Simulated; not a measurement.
Consider SnS.

```
Sn S
1.0
     2.84539   -2.84539    0.00000
     2.93147    2.93147    0.00000
     0.00000    0.00000    5.77686
Sn S
2 2
Direct
  0.50000 0.50000 0.00000
  0.00000 0.00000 0.50000
  0.00000 0.00000 0.00000
  0.50000 0.50000 0.50000
```

Space group Immm; started from the measured structure prototype, which need not be the ambient phase; changed on purpose from its base cell (shear xy strain +3.0%).

Method: DFT, r2SCAN, plane waves, PAW.

Question: Predict the valence pseudo-density and electron localisation function between the atoms.

Answer: Sn–S (2.89 Å): ρ at the midpoint is about 0.25 e/Å³; the ELF peaks at about 0.85 in the valence shell of S, 0.8 Å from its nucleus, and drops to about 0.30 between the two atoms.

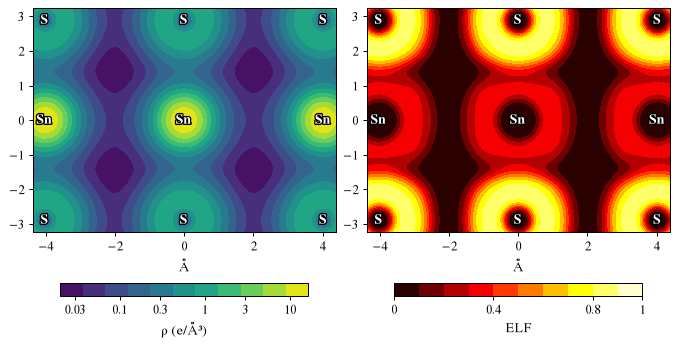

Computed valence pseudo-density and electron localisation function on the (010) plane of the conventional cell, in this order. 

The r2SCAN single point behind this (2 atoms in its input) took 3.7 s of wall time on 4 threads of Arm Neoverse V1, with a peak memory of 0.51 GiB. The host was shared, and the program was a development build.
